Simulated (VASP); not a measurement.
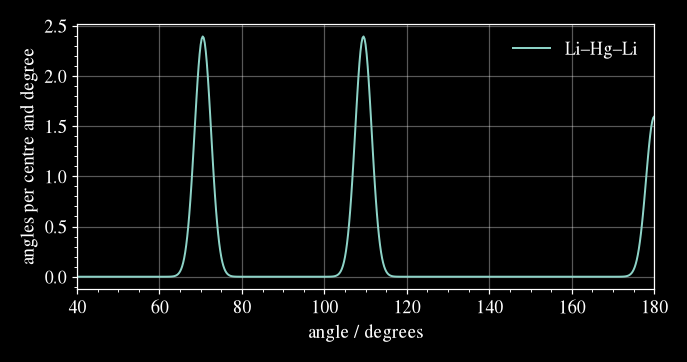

Bond-angle distributions computed from the structure of LiHg; each angle is a Gaussian of σ = 2.0°. Bonds counted: Hg–Li up to 3.17 Å. It is based on an entry of the Crystallography Open Database, as set up for an electronic-structure calculation.

### Give the groups of angles for each curve.

Li–Hg–Li: 71° (12 per centre); 109° (12 per centre); 180° (4 per centre)

### What coordination geometry do the angles point to, counting the bonds named above alone?

Hg has 8 Li neighbours in a cubic arrangement.

The structure has space group Pm-3m (No. 221); other forms of this composition would give other results.

The PBE single point behind this (2 atoms in its input) took 7.7 s on one MPI rank of AMD EPYC 9R45 (Zen 5). Command: `mpirun -np 1 vasp_std > vasp.out`. The host was shared, so the time is rough.
